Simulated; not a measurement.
This input was run:

```yaml
crystal:
  lattice:
    - [0.0, 3.1019669897, 3.1019669897]
    - [3.1019669897, 0.0, 3.1019669897]
    - [3.1019669897, 3.1019669897, 0.0]
  atoms:
    - { symbol: Bi, position: [0.0, 0.0, 0.0] }
    - { symbol: Lu, position: [0.5, 0.5, 0.5] }
kpoints:
  mp_grid: { grid: [6, 6, 6] }
  band_path:
    path:
      - [0.0, 0.0, 0.0]
      - [0.5, 0.0, 0.5]
      - [0.5, 0.25, 0.75]
      - [0.375, 0.375, 0.75]
      - [0.0, 0.0, 0.0]
      - [0.5, 0.5, 0.5]
      - [0.625, 0.25, 0.625]
      - [0.5, 0.25, 0.75]
    npoints: 12
scf:
  occupations: { method: fermi_dirac, width: 0.05 }
hamiltonian:
  xc: pbesol
  pseudopotentials: { kind: all_electron, lapw: { basis_error: 0.001 } }
magnetization:
  noncollinear: true
  spin_orbit: true
output:
  forces: true
  stress: true
  eigenvalues: true
```

System: rocksalt LuBi, space group Fm-3m (No. 225), 2 atoms in the primitive cell.

PBEsol, all-electron LAPW, relativistic spinors, spin-orbit coupling, no magnetisation, 6×6×6 k mesh, Fermi-Dirac smearing of 0.05 eV.

What does the calculation give for the electronic structure? The path is Γ–X–W–K–Γ–L–U–W.

A metal: 6 spinor bands cross the Fermi level along this path (the two partners of a degenerate pair count as two). Bands cross the Fermi level on Γ–X, X–W, K–Γ and Γ–L, and not on W–K, L–U and U–W. At W the nearest levels lie 2.46 eV below and 1.91 eV above the Fermi level.

The k mesh is thin for a metal, so its Fermi level is uncertain. Semilocal functionals put the filled 4f levels of Lu too high. The cell comes from a database of computed structures, and whether it is the stable form of this composition wasn't checked. Bands are joined in order of energy, so crossings between the computed points show as kinks or gaps.

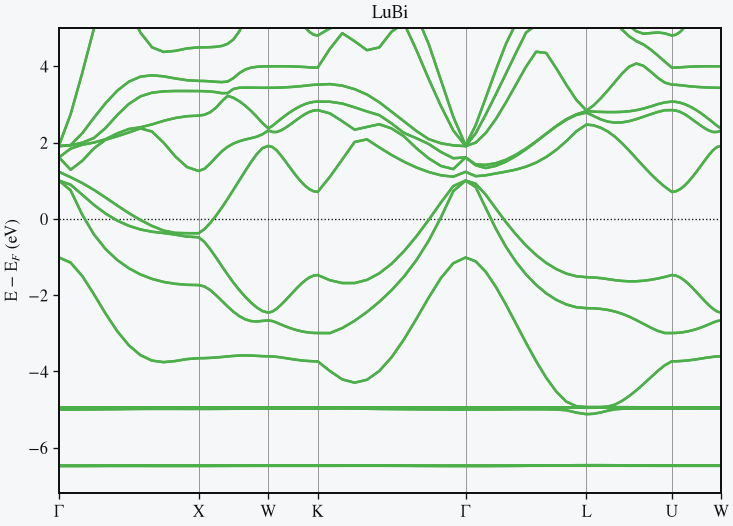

Band structure. Energies are counted from the Fermi level. The path runs straight from each named point to the next.

Cost: the PBEsol band structure with spin-orbit coupling behind this (2 atoms in its input) needed 2.9 min of wall time on one thread of AMD EPYC 7R43 (Zen 3), with a peak memory of 0.59 GiB. Command: `dft run input.yaml --threads 1 --pin off --max-ram 3072MiB --backend cpu --events-out ev --progress --plain --runs-dir out`. The host was shared, so the time is rough. The program was a development build.
